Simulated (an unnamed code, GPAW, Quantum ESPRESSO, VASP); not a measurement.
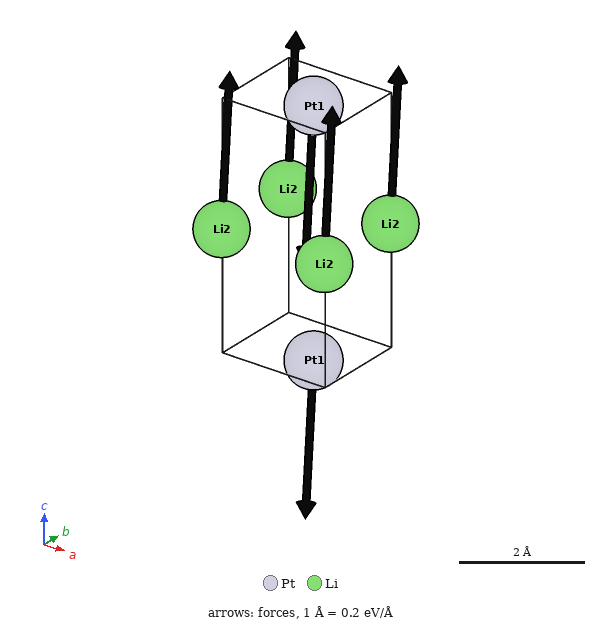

LiPt (2 atoms) with its atoms moved off their places at random, by some hundredths of an ångström. The arrows are the forces from Quantum ESPRESSO (SSSP 1.3 efficiency). The parent cell is a structure as deposited in the Crystallography Open Database.

```
Pt Li
1.0
     2.72800    0.00000    0.00000
    -1.36400    2.36252    0.00000
     0.00000    0.00000    4.22600
Pt Li
1 1
Direct
  0.67430 0.32913 0.01023
  0.99739 0.98897 0.48703
```

The same cell was run in four programs or potential sets. Alike in all runs: functional PBE; k mesh 11 × 11 × 6 on the run's cell of 2 atoms; occupations fermi-dirac, width 0.05 eV; no spin polarisation; no spin-orbit coupling. The table gives the Cartesian components of the force on Pt1; with the net force removed, that on Li2 is equal and opposite.

```tsv
program	Fx on Pt1 (eV/Å)	Fy on Pt1 (eV/Å)	Fz on Pt1 (eV/Å)
Quantum ESPRESSO (SSSP 1.3 efficiency)	-0.017	-0.015	-0.440
GPAW (PAW data 1.2.1)	?	?	?
VASP (PBE potentials, release 64 Pt, Li_sv)	-0.017	-0.015	-0.442
unnamed code (unnamed-code PAW soft_1)	-0.017	-0.015	-0.439
```

### What does GPAW (PAW data 1.2.1) give?

(-0.017, -0.016, -0.470) eV/Å on Pt1. The medians of the other rows are -0.017, -0.015, -0.440 eV/Å.

### How well do the programs agree?

The size of the force spans 0.440 to 0.470 eV/Å. Against the median force vectors, the rows deviate by 0.001 eV/Å rms as a rule, and GPAW (PAW data 1.2.1) most, by 0.029 eV/Å. With one functional throughout, the spread comes from potentials, basis sets and numerical settings. Deviations count direction as well as size.

How long it took:

- Quantum ESPRESSO: on 1 thread of an Intel Xeon Platinum 8375C (Ice Lake), started by `OMP_NUM_THREADS=1 pw.x -in pw.in > pw.out`.
- GPAW: on 1 thread of an AMD EPYC 9R45 (Zen 5), started by `OMP_NUM_THREADS=1 python run.py`.
- VASP: on 1 core of an AMD EPYC 9R45 (Zen 5), started by `mpirun -np 1 vasp_std > vasp.out`.
- unnamed code: 14 s of wall time on 1 thread of an Intel Xeon at 2.3 GHz, started by `dft run input.yaml --threads 1 --pin off --max-ram 3584MiB --backend cpu --events-out ev --progress --plain --runs-dir out`.

Time is that of a single run on a host shared with other jobs, which can slow it. A run may also have computed things that aren't shown. The unnamed code was a development build. The version of Quantum ESPRESSO was 7.5.
